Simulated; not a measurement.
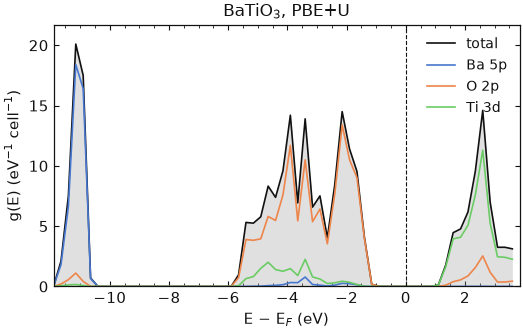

Density of states of BaTiO$_{3}$, space group P4mm (No. 99), 10 atoms in the cell, a database entry, rescaled. Computed with an electronic-structure code: DFT with PBE, PAW plane waves, Ueff = 3.58 eV on Ti d, no spin polarisation, 5×5×6 k mesh, Fermi-Dirac smearing of 0.12 eV. Energies are counted from the Fermi level. The partial curves are projected on Löwdin-orthogonalised atomic shells.

There is a gap; over the k points computed it is 2.24 eV. By projected weight, the top eV of the valence band is O 2p almost alone; the bottom eV of the conduction band is Ti 3d (90 %). The gap is of charge-transfer type, from anion p to metal d states. The upper group of valence states starts about 4.5 eV under the valence-band top (which lies at −1.2 eV on this axis), with a gap beneath it; it holds about 36 electrons a cell. The tallest peak in the window is at −11.2 eV; by projected weight it is Ba 5p almost alone.

Run time: the run behind this (10 atoms in its input) needed 1.7 min on one thread (processor not recorded). The program was a development build.
